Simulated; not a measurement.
A periodic structure is given below.

```
CELL_PARAMETERS angstrom
2.88820 0.00000 0.00000
-1.44410 2.50126 0.00000
0.00000 0.00000 4.28487
ATOMIC_POSITIONS crystal
Rh 0.66667 0.33333 0.75000
Rh 0.33333 0.66667 0.25000
```

**What would you see if this were drawn?**

The element is rhodium. The lattice is primitive hexagonal and the space group P6_3/mmc (No. 194). Prototype: hexagonal close-packed (Mg type). The cell holds two atoms. The Rh atoms are each bonded to twelve Rh in a distorted anticuboctahedral arrangement at 2.71 to 2.89 Å. The bonds build a three-dimensional framework.

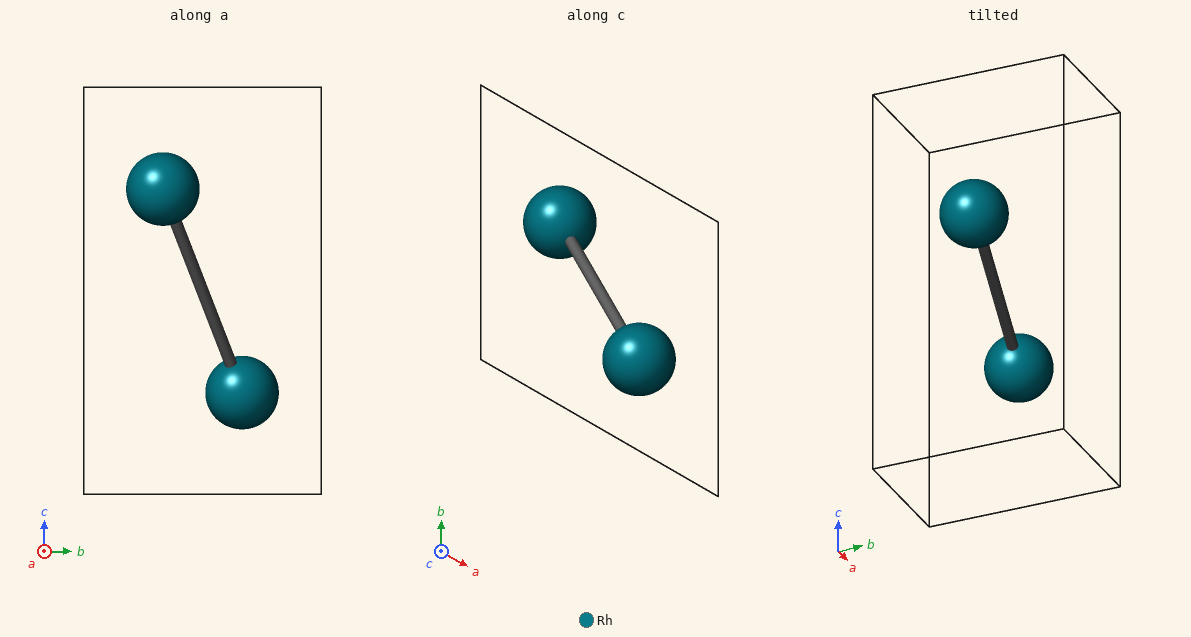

The figure gives a ball-and-stick picture of the atoms, viewed along the a axis, along the c axis and slightly off an axis. The parallelepiped is the conventional unit cell.

The structure was taken from a structure listed in the Materials Project. The cell was then strained or its atoms displaced on purpose. It was the input of a calculation with the program.

At this level of theory the cell isn't at rest (stretched, at -17 GPa), so its distances can differ from those at equilibrium, the more so the softer the solid.

The PBE single point behind this (2 atoms in its input) needed 9.4 s on one thread (processor not recorded). The program was a development build.
